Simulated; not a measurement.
Geometry relaxation of SiC (part 1 of 2)

- system: SiC (slab, 6 atoms in the cell)
- method: DFT, PBEsol, plane waves, PAW, no spin polarisation

The structure derives from an entry of the Crystallography Open Database. The input holds or restrains some coordinates.

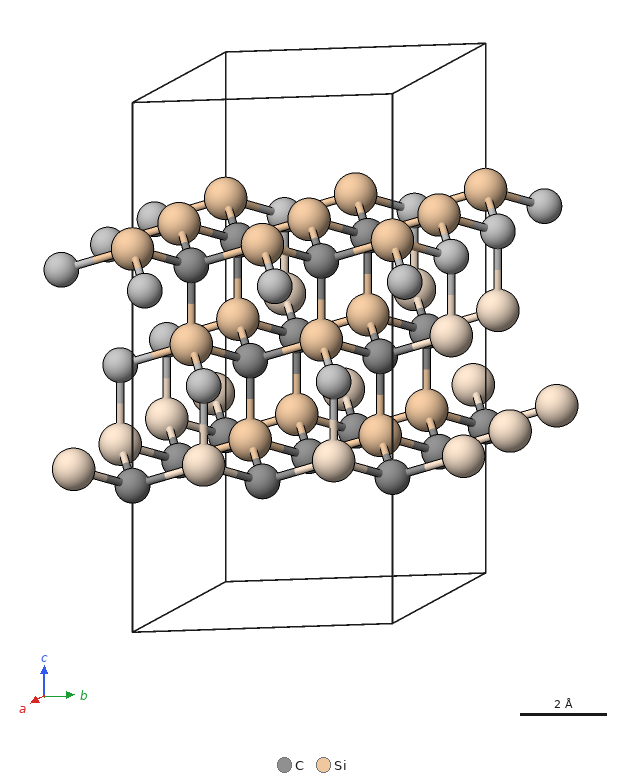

Fig. 1: The starting structure (ball-and-stick view of the 2 × 2 repeat of the cell, with the vacuum cut short, seen slightly off an axis; neighbours outside the cell are drawn fainter). An atom can appear more than once, as a periodic image. Near neighbours in the periodic cell (some may lie outside the picture): C has 3 Si at 1.89 Å; Si has 4 C at 1.89 Å; C has 4 Si at 1.89 Å; Si has 3 C at 1.89 Å.

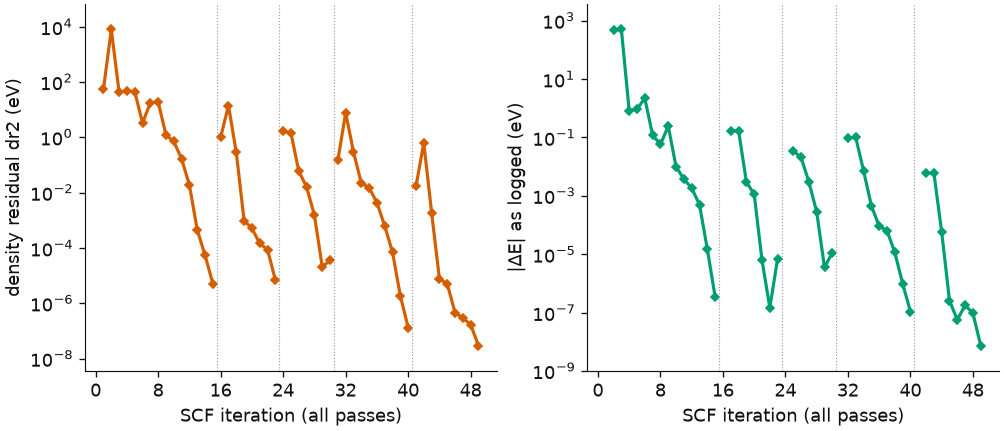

Fig. 2: Convergence of the self-consistent field: density residual dr2 and size of the energy change against the SCF iteration. The dotted lines part the SCF passes of the relaxation: geometry steps, rejected trials and re-solves on a re-selected basis. The 5 passes take 7 to 15 iterations each, 49 in all.

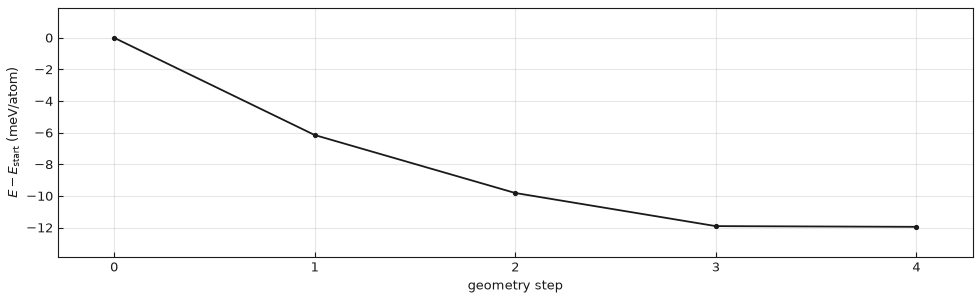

Fig. 3: Progress of the restrained relaxation, step by step (the first geometry is step 0 here and step 1 in the log).

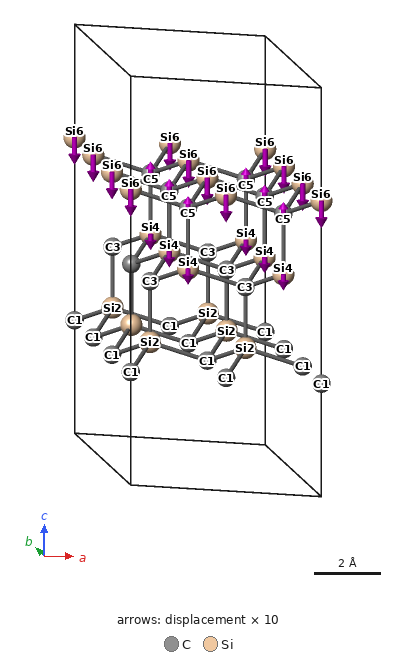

Fig. 4: The starting structure with the displacements as pink arrows, magnified 10 times (ball-and-stick view of the 2 × 3 repeat of the cell, with the vacuum cut short, seen slightly off an axis). After 4 geometry steps the energy has fallen by 12.0 meV per atom. The largest force component left free by the constraints goes from 1.2 to 0.0097 eV/Å. The atom that moves furthest is Si6 (0.085 Å). Largest moves by element: Si 0.085 Å, C 0.036 Å. The cell stays as it was. Among the contacts that change: Si4–C5 1.886 → 1.973 Å, C5–Si6 1.886 → 1.850 Å, C3–Si4 1.886 → 1.870 Å. Among the angles that change: Si4–C5–Si6 109.5° → 105.9°, Si6–C5–Si6 109.5° → 112.8°, C5–Si6–C5 109.5° → 112.8°. (Atoms are counted from 1 in the order of the input.)

These pictures come from the run below.

**Input**
```yaml
crystal:
  lattice:
    - [3.0806203182, 0.0, 0.0]
    - [-1.5403101591, 2.667895455, 0.0]
    - [0.0, 0.0, 22.6594609031]
  atoms:
    - { symbol: C, position: [0.0, 0.0, 0.3751192509] }
    - { symbol: Si, position: [0.3333333333, 0.6666666667, 0.4028705285] }
    - { symbol: C, position: [0.3333333333, 0.6666666667, 0.4861243612] }
    - { symbol: Si, position: [0.6666666667, 0.3333333333, 0.5138756388] }
    - { symbol: C, position: [0.6666666667, 0.3333333333, 0.5971294715] }
    - { symbol: Si, position: [0.0, 0.0, 0.6248807491] }
basis:
  ecutwfc: 420
  xc_grid: 4
kpoints:
  mp_grid: { grid: [9, 9, 1] }
hamiltonian:
  xc: pbesol
scf:
  occupations: { method: gaussian, width: 0.05 }
  initial_density: { chi_scale: 0.0 }
output:
  forces: true
  eigenvalues: true
relax:
  adjacent_minimum: "off"
  f_tol: 0.03
  max_steps: 70
  constraints: [{ sites: [0, 1, 2] }]
efield:
  axis: 3
  dipole_correction: true
  ramp_width: 0.04
```

Run as:
```bash
dft run input.yaml --threads 2 --pin off --max-ram 5120MiB --backend cpu --events-out ev --progress --plain --runs-dir out
```

**The program's output**
```
Engine: dft, x86_64-unknown-linux-gnu
Pseudopotentials: kind: paw
Pseudopotential: C, paw, valence charge 4, recommended cutoff 420 eV (normal), C.paw
Pseudopotential: Si, paw, valence charge 4, recommended cutoff 420 eV (normal), Si.paw
Functional definition: PBEsol
  exchange = pbesol_x
  correlation = pbesol_c
Crystal: 6 atoms, lattice volume = 186.233 Å³
Basis set: ecut = 420 eV, 3603 PW (Γ), exchange–correlation on 96×96×640 points (64 copies of the dense FFT grid, shifted against one another)
Bands: 18, of which v1, the nominal top of the filled ones, is band 12 counted from 1 (11 counted from 0)
Symmetry: 6 space group operations
Space group: P3m1 (ITA 156), of the structure as read, at distance tolerance 5.7e-5 Å
k-points: 12 of 81 (time reversal used)
Non-local potential: C, projectors of the file, l = 0: 2, l = 1: 2, l = 2: 1
Non-local potential: Si, projectors of the file, l = 0: 2, l = 1: 2, l = 2: 2
PAW form: soft (Blöchl's): semilocal exchange-correlation on the pseudo side does not see the compensation charge
PAW frozen core: C, regenerated for the run's functional, and the local potential with it (the file was generated under x = pbe(κ = 0.804, μ = 0.2195149727645171), c = pbe(β = 0.06672455060314922))
PAW frozen core: Si, regenerated for the run's functional, and the local potential with it (the file was generated under x = pbe(κ = 0.804, μ = 0.2195149727645171), c = pbe(β = 0.06672455060314922))
PAW one-centre angular grid: C, 110 points (default); XC on 64 Gauss nodes
PAW one-centre angular grid: Si, 110 points (default); XC on 64 Gauss nodes
Initial density: superposition of atomic densities (chi_scale 0, normalization cell)
Initial wavefunctions: pseudopotential atomic-orbital guess
Functional: x = pbesol(κ = 0.804, μ = 0.12345679012345678), c = pbesol(β = 0.046)
SCF iter   1: F=—  HF=-2608.692278 eV  |F-HF|=—  |Δ(HF+E_count)|=         —  Δρ=9.03e-2  dr2=5.59e1  ethr=3.10e-3  p=0.001 e·Å  D=5.23e-4 V/Å  ΔV_dip=-0.01 eV  dr2_dipole=1.77e1  V_vac-E_F(+/−)=8.06/8.07 eV  ⟨swp⟩=9.7  Hψ=1720  notcnv=0  defer=4
efield: sawtooth ramp at fractional position 0.9800 (placed from the atoms, in the widest stretch of the axis that holds none; the zero of the levels goes with the place), width 0.0400; the density the first Hamiltonian is built on has a dipole p = 0.001 e·Å; the dipole correction subtracts the counter field D = 5.23e-4 V/Å, which shifts the + side's vacuum level by -0.01 eV against the − side's; the planar-averaged density in the ramp window peaks in size at 7.3e-8 e/Å³
preconditioner: auto → none  [insulator: Δε(μ)=2.235 eV  Ē_g=11.888 eV  σ=0.050 eV  W_gap=1.00  n_scr=12 (ndim 8)  ℏωp=13.3 eV  f_vac=0.565  D(μ)=0.00/eV (n_scr^D=0)  ε∞_Penn≈2.3]
SCF iter   2: F=—  HF=-3100.895877 eV  |F-HF|=—  |Δ(HF+E_count)|=    4.92e2  Δρ=2.90e-1  dr2=7.91e3  ethr=3.10e-3  p=3.021 e·Å  D=2.94e0 V/Å  ΔV_dip=-66.52 eV  dr2_dipole=6.63e3  V_vac-E_F(+/−)=-11.36/55.16 eV  ⟨swp⟩=29.7  Hψ=5721  notcnv=0  defer=51  recentre
preconditioner: auto → LDOS  [metal: Δε(μ)=0.035 eV  Ē_g=12.029 eV  σ=0.050 eV  W_gap=0.34  n_scr=12 (ndim 8)  ℏωp=13.2 eV  f_vac=0.581  D(μ)=4.38/eV (n_scr^D=14)  β→1.0]
SCF iter   3: F=—  HF=-2605.973757 eV  |F-HF|=—  |Δ(HF+E_count)|=    4.95e2  Δρ=7.37e-2  dr2=4.21e1  ethr=3.10e-3  p=0.059 e·Å  D=5.74e-2 V/Å  ΔV_dip=-1.30 eV  dr2_dipole=1.36e1  V_vac-E_F(+/−)=7.35/8.64 eV  ⟨swp⟩=13.4  Hψ=2426  notcnv=0  defer=25
SCF iter   4: F=—  HF=-2605.158833 eV  |F-HF|=—  |Δ(HF+E_count)|=   8.15e-1  Δρ=6.57e-2  dr2=4.66e1  ethr=3.10e-3  p=0.087 e·Å  D=8.46e-2 V/Å  ΔV_dip=-1.92 eV  dr2_dipole=1.67e1  V_vac-E_F(+/−)=7.68/9.62 eV  ⟨swp⟩=9.0  Hψ=734  notcnv=0  defer=24
SCF iter   5: F=—  HF=-2604.228376 eV  |F-HF|=—  |Δ(HF+E_count)|=   9.30e-1  Δρ=5.11e-2  dr2=4.47e1  ethr=3.10e-3  p=0.154 e·Å  D=1.50e-1 V/Å  ΔV_dip=-3.39 eV  dr2_dipole=1.84e1  V_vac-E_F(+/−)=5.77/9.17 eV  ⟨swp⟩=6.4  Hψ=692  notcnv=0  defer=19
SCF iter   6: F=—  HF=-2602.063063 eV  |F-HF|=—  |Δ(HF+E_count)|=    2.17e0  Δρ=2.04e-2  dr2=3.28e0  ethr=3.10e-3  p=0.196 e·Å  D=1.90e-1 V/Å  ΔV_dip=-4.32 eV  dr2_dipole=1.46e0  V_vac-E_F(+/−)=3.55/7.84 eV  ⟨swp⟩=8.1  Hψ=753  notcnv=0  defer=18
SCF iter   7: F=—  HF=-2602.180717 eV  |F-HF|=—  |Δ(HF+E_count)|=   1.18e-1  Δρ=2.49e-2  dr2=1.79e1  ethr=3.10e-3  p=0.137 e·Å  D=1.33e-1 V/Å  ΔV_dip=-3.01 eV  dr2_dipole=7.62e0  V_vac-E_F(+/−)=3.62/6.60 eV  ⟨swp⟩=7.1  Hψ=623  notcnv=0  defer=14  recentre
SCF iter   8: F=—  HF=-2602.123285 eV  |F-HF|=—  |Δ(HF+E_count)|=   5.74e-2  Δρ=2.38e-2  dr2=1.87e1  ethr=3.10e-3  p=0.131 e·Å  D=1.27e-1 V/Å  ΔV_dip=-2.88 eV  dr2_dipole=8.79e0  V_vac-E_F(+/−)=4.10/6.98 eV  ⟨swp⟩=6.0  Hψ=437  notcnv=0  defer=13
SCF iter   9: F=—  HF=-2601.882697 eV  |F-HF|=—  |Δ(HF+E_count)|=   2.41e-1  Δρ=7.14e-3  dr2=1.22e0  ethr=3.10e-3  p=0.119 e·Å  D=1.15e-1 V/Å  ΔV_dip=-2.61 eV  dr2_dipole=5.03e-1  V_vac-E_F(+/−)=4.04/6.64 eV  ⟨swp⟩=4.5  Hψ=397  notcnv=0  defer=12
SCF iter  10: F=—  HF=-2601.872844 eV  |F-HF|=—  |Δ(HF+E_count)|=   9.85e-3  Δρ=4.88e-3  dr2=7.05e-1  ethr=3.10e-3  p=0.107 e·Å  D=1.04e-1 V/Å  ΔV_dip=-2.35 eV  dr2_dipole=3.43e-1  V_vac-E_F(+/−)=4.32/6.66 eV  ⟨swp⟩=2.0  Hψ=227  notcnv=0  defer=14
SCF iter  11: F=—  HF=-2601.869151 eV  |F-HF|=—  |Δ(HF+E_count)|=   3.69e-3  Δρ=2.35e-3  dr2=1.66e-1  ethr=2.94e-3  p=0.100 e·Å  D=9.70e-2 V/Å  ΔV_dip=-2.20 eV  dr2_dipole=8.05e-2  V_vac-E_F(+/−)=4.41/6.60 eV  ⟨swp⟩=1.2  Hψ=224  notcnv=0  defer=12
SCF iter  12: F=—  HF=-2601.867324 eV  |F-HF|=—  |Δ(HF+E_count)|=   1.83e-3  Δρ=7.72e-4  dr2=1.87e-2  ethr=6.92e-4  p=0.096 e·Å  D=9.31e-2 V/Å  ΔV_dip=-2.11 eV  dr2_dipole=9.26e-3  V_vac-E_F(+/−)=4.44/6.55 eV  ⟨swp⟩=2.1  Hψ=256  notcnv=0  defer=13
SCF iter  13: F=—  HF=-2601.866831 eV  |F-HF|=—  |Δ(HF+E_count)|=   4.93e-4  Δρ=1.21e-4  dr2=4.52e-4  ethr=7.80e-5  p=0.094 e·Å  D=9.10e-2 V/Å  ΔV_dip=-2.06 eV  dr2_dipole=2.39e-4  V_vac-E_F(+/−)=4.46/6.52 eV  ⟨swp⟩=2.0  Hψ=297  notcnv=0  defer=13
SCF iter  14: F=—  HF=-2601.866816 eV  |F-HF|=—  |Δ(HF+E_count)|=   1.48e-5  Δρ=4.66e-5  dr2=5.45e-5  ethr=1.88e-6  p=0.093 e·Å  D=9.04e-2 V/Å  ΔV_dip=-2.05 eV  dr2_dipole=2.89e-5  V_vac-E_F(+/−)=4.46/6.51 eV  ⟨swp⟩=1.8  Hψ=255  notcnv=0  defer=13
SCF iter  15: F=-2601.866810 eV  HF=-2601.866817 eV  |F-HF|=6.85e-6  |Δ(HF+E_count)|=   3.42e-7  Δρ=1.66e-5  dr2=5.11e-6  ethr=9.38e-8  p=0.093 e·Å  D=9.02e-2 V/Å  ΔV_dip=-2.04 eV  dr2_dipole=2.09e-6  V_vac-E_F(+/−)=4.47/6.51 eV  ⟨swp⟩=24.8  Hψ=2658  notcnv=0
SCF 1 converged in 15 iterations: F = -2601.866810 eV  dr2 = 5.11e-6
  greatest PAW one-centre occupation: 0.664 electrons in one spin orbital (limit 2), on the C atom at site 0 (counted from 0), in its partial waves of l = 0
relax step   1: F+E_penalty+E_count = -2601.86680998 eV  Δ(F+E_penalty+E_count) = +0.000e0 eV  max|allowed force component| = 1.232e0 eV/Å  Δτ_max = 0.0000 Å  (15 SCF iters, dr2 threshold 2.25e-5 eV, accepted)
Initial density: handed on by an earlier stage of this run
Initial wavefunctions: those handed on with the density
SCF iter   1: F=—  HF=-2601.915159 eV  |F-HF|=—  |Δ(HF+E_count)|=         —  Δρ=5.90e-3  dr2=1.01e0  ethr=3.10e-3  p=0.093 e·Å  D=9.02e-2 V/Å  ΔV_dip=-2.04 eV  dr2_dipole=4.65e-1  V_vac-E_F(+/−)=4.46/6.51 eV  ⟨swp⟩=3.1  Hψ=532  notcnv=0  defer=15
efield: sawtooth ramp at fractional position 0.9800 (handed on by an earlier solve), width 0.0400; the density the first Hamiltonian is built on has a dipole p = 0.093 e·Å; the dipole correction subtracts the counter field D = 9.02e-2 V/Å, which shifts the + side's vacuum level by -2.04 eV against the − side's; the planar-averaged density in the ramp window peaks in size at 1.7e-7 e/Å³
preconditioner: auto → LDOS  [metal: Δε(μ)=0.038 eV  Ē_g=10.518 eV  σ=0.050 eV  W_gap=0.37  n_scr=12 (ndim 8)  ℏωp=13.3 eV  f_vac=0.579  D(μ)=2.83/eV (n_scr^D=10)  β→1.0]
SCF iter   2: F=—  HF=-2602.078679 eV  |F-HF|=—  |Δ(HF+E_count)|=   1.64e-1  Δρ=2.09e-2  dr2=1.40e1  ethr=3.10e-3  p=0.132 e·Å  D=1.28e-1 V/Å  ΔV_dip=-2.90 eV  dr2_dipole=6.60e0  V_vac-E_F(+/−)=3.74/6.64 eV  ⟨swp⟩=1.7  Hψ=328  notcnv=0  defer=17  recentre
SCF iter   3: F=—  HF=-2601.907800 eV  |F-HF|=—  |Δ(HF+E_count)|=   1.71e-1  Δρ=3.22e-3  dr2=2.82e-1  ethr=3.10e-3  p=0.096 e·Å  D=9.37e-2 V/Å  ΔV_dip=-2.12 eV  dr2_dipole=1.31e-1  V_vac-E_F(+/−)=4.39/6.52 eV  ⟨swp⟩=2.5  Hψ=282  notcnv=0  defer=15
SCF iter   4: F=—  HF=-2601.904838 eV  |F-HF|=—  |Δ(HF+E_count)|=   2.96e-3  Δρ=4.71e-4  dr2=9.67e-4  ethr=1.18e-3  p=0.100 e·Å  D=9.71e-2 V/Å  ΔV_dip=-2.20 eV  dr2_dipole=2.12e-4  V_vac-E_F(+/−)=4.34/6.54 eV  ⟨swp⟩=1.2  Hψ=297  notcnv=0  defer=15
SCF iter   5: F=—  HF=-2601.903704 eV  |F-HF|=—  |Δ(HF+E_count)|=   1.13e-3  Δρ=2.10e-4  dr2=5.11e-4  ethr=4.03e-6  p=0.100 e·Å  D=9.76e-2 V/Å  ΔV_dip=-2.21 eV  dr2_dipole=1.21e-4  V_vac-E_F(+/−)=4.34/6.55 eV  ⟨swp⟩=2.2  Hψ=402  notcnv=0  defer=15
SCF iter   6: F=—  HF=-2601.903698 eV  |F-HF|=—  |Δ(HF+E_count)|=   6.19e-6  Δρ=1.47e-4  dr2=1.45e-4  ethr=2.13e-6  p=0.100 e·Å  D=9.76e-2 V/Å  ΔV_dip=-2.21 eV  dr2_dipole=3.76e-5  V_vac-E_F(+/−)=4.34/6.55 eV  ⟨swp⟩=1.0  Hψ=202  notcnv=0  defer=15
SCF iter   7: F=-2601.903590 eV  HF=-2601.903697 eV  |F-HF|=1.08e-4  |Δ(HF+E_count)|=   1.47e-7  Δρ=8.93e-5  dr2=8.68e-5  ethr=3.96e-7  p=0.101 e·Å  D=9.78e-2 V/Å  ΔV_dip=-2.22 eV  dr2_dipole=3.75e-5  V_vac-E_F(+/−)=4.34/6.55 eV  ⟨swp⟩=13.0  Hψ=1451  notcnv=0
SCF iter   8: F=-2601.903697 eV  HF=-2601.903705 eV  |F-HF|=7.05e-6  |Δ(HF+E_count)|=   7.04e-6  Δρ=3.14e-5  dr2=6.93e-6  ethr=3.62e-7  p=0.101 e·Å  D=9.79e-2 V/Å  ΔV_dip=-2.22 eV  dr2_dipole=2.72e-6  V_vac-E_F(+/−)=4.34/6.55 eV  ⟨swp⟩=8.8  Hψ=996  notcnv=0
SCF 2 converged in 8 iterations: F = -2601.903697 eV  dr2 = 6.93e-6
  greatest PAW one-centre occupation: 0.663 electrons in one spin orbital (limit 2), on the C atom at site 0 (counted from 0), in its partial waves of l = 0
relax step   2: F+E_penalty+E_count = -2601.90369747 eV  Δ(F+E_penalty+E_count) = -3.689e-2 eV  max|allowed force component| = 8.982e-1 eV/Å  Δτ_max = 0.0423 Å  (8 SCF iters, dr2 threshold 9.49e-5 eV, accepted)
```
